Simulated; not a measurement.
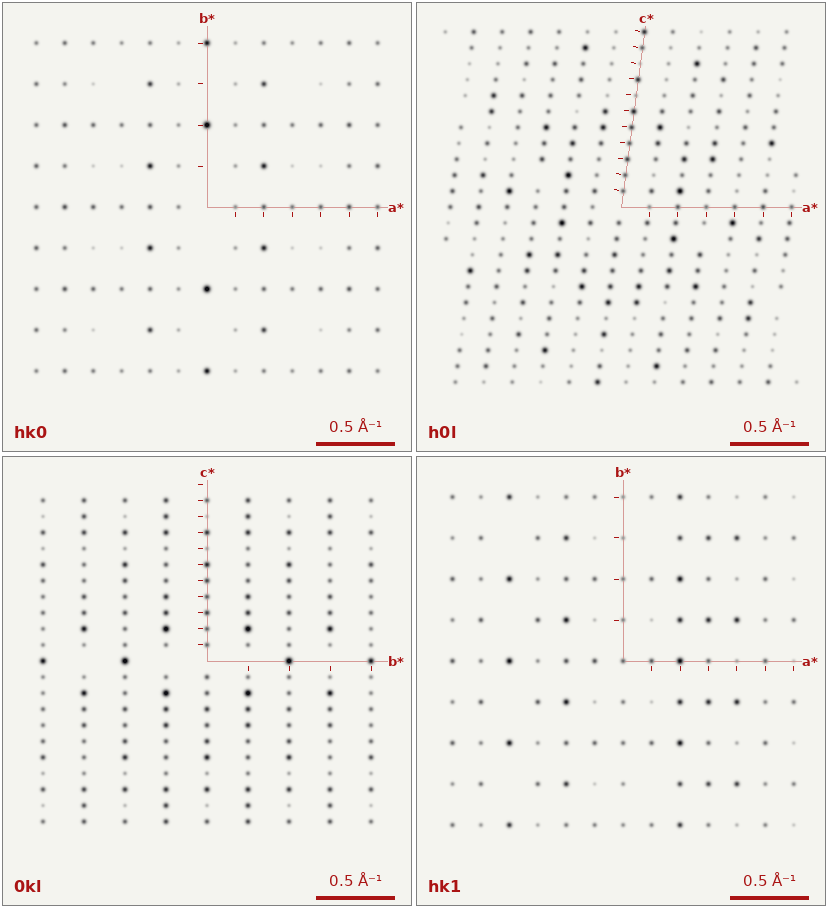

Simulated precession-type sections (X-rays; kinematic intensities, B = 0.5 Å²). The ticks mark integer indices of the conventional cell.

**Read the reciprocal cell and give the direct cell.**

a* = 0.183, b* = 0.265, c* = 0.104 Å⁻¹, β* = 82.4°; the cell is monoclinic with a = 5.50 Å, b = 3.78 Å, c = 9.74 Å, β = 97.61°.

**List the systematic absences.**

Reflections are present only under these conditions. hkl: no condition; hk0: no condition; h0l: no condition; 0kl: no condition; h00: no condition; 0k0: k = 2n; 00l: no condition. The lattice is primitive (P). A few very weak reflections are below the display threshold.

**Which space groups fit?**

The intensities have Laue symmetry 2/m (the hk0 layer shows 2mm, hk1 shows m). With these conditions the candidates are P2_1 (No. 4), P2_1/m (No. 11). Diffraction geometry alone does not choose among them; the structure has P2_1/m. The compound is ZrSe3. Structure: the end point of a relaxation with DFT, PAW plane waves, r2scan.

Run time: the run behind this (8 atoms in its input) took 3.9 min on 2 threads of Arm Neoverse V1, with a peak memory of 1.1 GiB. The command was `dft run input.yaml --threads 2 --pin off --max-ram 3584MiB --backend cpu --events-out ev --progress --plain --runs-dir out`. The host was shared with other jobs. The program was a development build.
